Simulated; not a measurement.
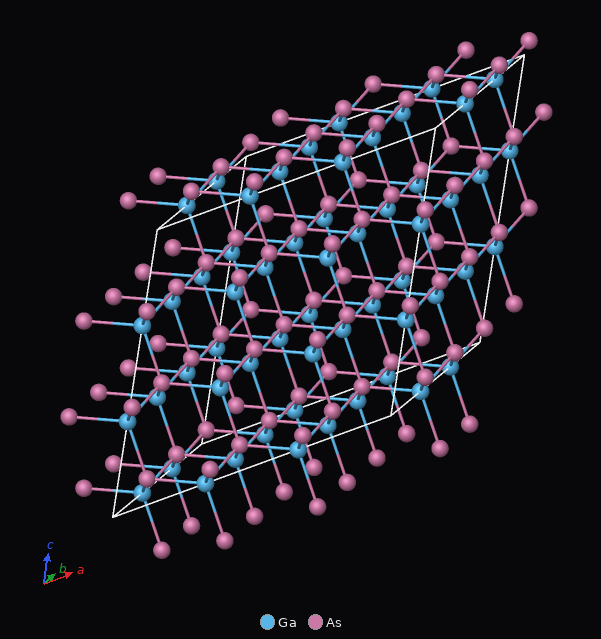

Drawn in the ball-and-stick manner and seen slightly off an axis. The outline marks the simulation cell. A few atoms beyond the faces are included.

The composition is Ga₂₆As₂₇.

**Give the coordination environment of Ga.**

Four As in a tetrahedral arrangement.

**Describe the bonded network.**

The bonds build a three-dimensional framework.

The cell started as a structure as deposited in the Crystallography Open Database, repeated into a supercell with a point defect put in. Earlier steps of the study may have refined or changed the cell and positions. It went into a calculation with the program.

Run time: a run of the calculation behind this needed 3.4 min (wall time) on 4 threads of Arm Neoverse V1. Shared host; development build.
